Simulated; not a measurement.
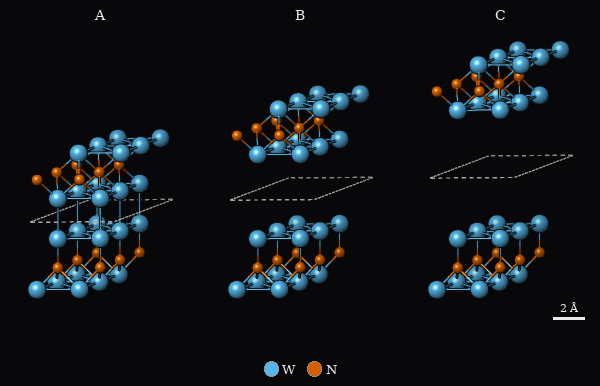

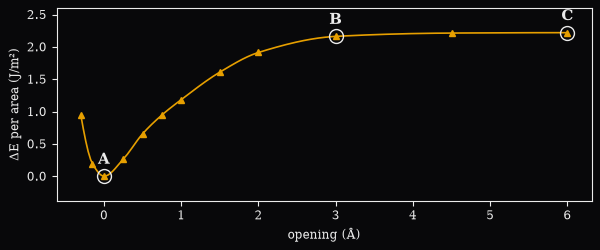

Solid W$_{2}$N (P-3m1): the crystal is pulled apart rigidly along the normal of the (0 0 1) plane of the conventional cell, at a cut between a plane of W below and one of W above, 2.73 Å apart. One cut stands in each cell, which starts 17.6 Å high; nothing is relaxed, and the dashed outline marks the cut. The lettered frames are marked on the plot. The picture is a ball-and-stick view of the layers on both sides of the cut, seen from the side, nearly along the cut plane.

All numbers below come from an electronic-structure code, DFT PBE, scalar-relativistic, plane waves, PAW. Settings: plane-wave cutoff 420 eV; k-point mesh 16 × 16 × 3; occupations gaussian; smearing width 0.15 eV; no spin polarisation. Energies (free energies at the smearing named) are counted from the relaxed crystal.

What does the scan show?

Answer. At the widest opening, 6.00 Å, the energy has risen by 2.219 J/m², where the curve has levelled off: this is the ideal work of separation, the sum of the two unrelaxed surface energies of a slab 17.6 Å thick. The steepest rise lies between 0.25 Å and 0.50 Å, with a mean traction of about 16 GPa. Pressing the cut together by 0.30 Å costs 0.942 J/m².

Cost: 12 of the runs behind this (PBE single point; inputs of 9 atoms) needed 22 to 43 s of wall time each (median 31 s), on 2 threads of Arm Neoverse V2. Launch command: `dft run input.yaml --threads 2 --pin off --max-ram 5120MiB --backend cpu --events-out ev --progress --plain --runs-dir out`. The hosts were shared, so the times are rough. The program was a development build.
